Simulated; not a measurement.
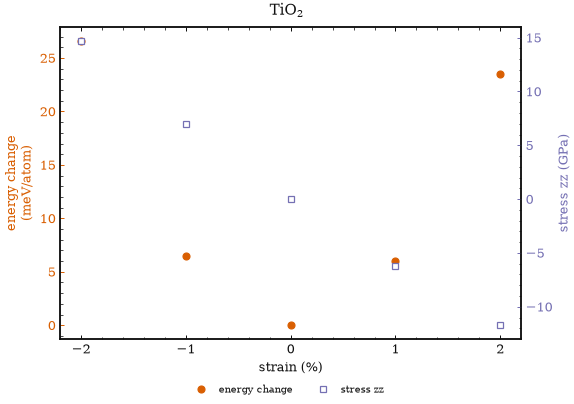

The plot gives the computed energy change and stress zz against strain for TiO₂, space group Pbcn (No. 60).

Starting cell:
```yaml
crystal:
  lattice:
    - [4.59123, 0.00000, 0.00000]
    - [0.00000, 5.55880, 0.00000]
    - [0.00000, 0.00000, 4.97694]
  atoms:
    - { symbol: Ti, position: [0.50000, 0.66983, 0.75000] }
    - { symbol: Ti, position: [0.00000, 0.83017, 0.25000] }
    - { symbol: Ti, position: [0.50000, 0.33017, 0.25000] }
    - { symbol: Ti, position: [0.00000, 0.16983, 0.75000] }
    - { symbol: O, position: [0.72721, 0.61750, 0.08110] }
    - { symbol: O, position: [0.22721, 0.88250, 0.91890] }
    - { symbol: O, position: [0.77279, 0.88250, 0.58110] }
    - { symbol: O, position: [0.27279, 0.61750, 0.41890] }
    - { symbol: O, position: [0.72721, 0.38250, 0.58110] }
    - { symbol: O, position: [0.22721, 0.11750, 0.41890] }
    - { symbol: O, position: [0.77279, 0.11750, 0.08110] }
    - { symbol: O, position: [0.27279, 0.38250, 0.91890] }
```

Method: energy, stress and cell of a relaxed crystal along a series of strains, atoms and what the cell freedom names relaxed within the symmetry; stress is positive in compression; plane waves with PAW datasets, Γ-centred k mesh; energies extrapolated to zero smearing. Level: PBE+U, no spin polarisation. Hubbard U_eff: Ti d 4 eV.

- wave cutoff: 420 eV
- k mesh: 6×4×6
- occupations: Gaussian
- smearing width: 0.02 eV
- strain kind: isotropic
- cell freedom: cell held, all vectors scaled

The numbers behind the figure:

| strain (%) | energy change (meV/atom) | stress zz (GPa) |
| --- | --- | --- |
| −2 | 26.60 | 14.70 |
| −1 | 6.47 | 6.94 |
| 0 | 0.00 | 0.00 |
| 1 | 6.03 | −6.19 |
| 2 | 23.47 | −11.72 |

Wall time of the runs with 12 atoms in the input: PBE+U single point, 15 s; PBE+U relaxation (4 runs), 46 to 70 s each. They ran on 2 threads of Arm Neoverse V2. Launch command: `dft run input.yaml --threads 2 --pin off --max-ram 5120MiB --backend cpu --events-out ev --progress --plain --runs-dir out`. Each time covers all that its run computed. The hosts were shared, so the times are rough. The program was a development build.
